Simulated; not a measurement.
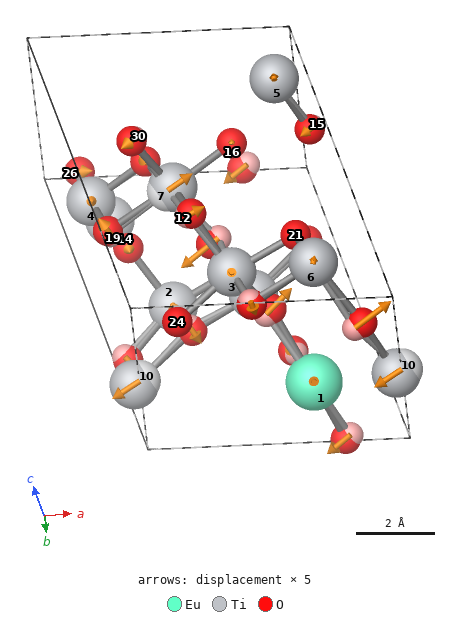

This is a relaxation of a defect cell of composition EuTi9O20 (cell charge −2). The starting structure is drawn faded, the final one solid; orange arrows show the displacements, 5 times their true length.

The picture is a ball-and-stick view of the cell of the calculation (origin shifted), seen from a free direction.

The atoms of the start lie slightly off their symmetric places, so part of the fall in energy undoes that.

Computed with DFT PBE+U, scalar-relativistic, plane waves, PAW. (plane-wave cutoff 420 eV; k-point mesh 2 × 2 × 2; occupations gaussian; smearing width 0.02 eV; mesh shifted by (0.5, 0.5, 0.5); U Eu 6.0 eV; collinear spin; atoms relaxed in a fixed cell; force threshold 0.03 eV/Å; at most 40 steps)

Describe the change and its energy.

Answer. The atom that moves furthest is an O atom (0.25 Å along [−3 −1 −2]). By element the largest moves are O 0.25 Å, Ti 0.17 Å, Eu 0.06 Å. The lattice vectors keep their values. Some distances before and after: O–Ti 2.082 → 1.896 Å, O–Ti 1.900 → 2.053 Å, O–Ti 2.034 → 1.893 Å, O–Ti 1.919 → 2.057 Å. Bond angles that change, for instance: O–Ti–O 78.6° → 91.8°, O–Ti–O 79.6° → 91.8°, O–Ti–O 101.9° → 91.0°. After 7 geometry steps the energy has fallen by 0.773 eV per cell of the calculation. The largest force component goes from 2.5 to 0.014 eV/Å. The run may lie on a higher electronic state than the lowest, so the end point isn't shown to be the ground-state structure.

Limits of the set-up: the periodic images lie only 7.7 Å apart, so the values are limited by the cell's size; the cell is charged, on a uniform background, and energies carry no finite-size correction.

The PBE+U relaxation behind this (30 atoms in its input) took 9.7 min of wall time on 8 threads of Arm Neoverse V1, with a peak memory of 3 GiB. Launch command: `dft run input.yaml --threads 8 --pin off --max-ram 16384MiB --backend cpu --events-out ev --progress --plain --runs-dir out`. The host was shared, and the program was a development build.
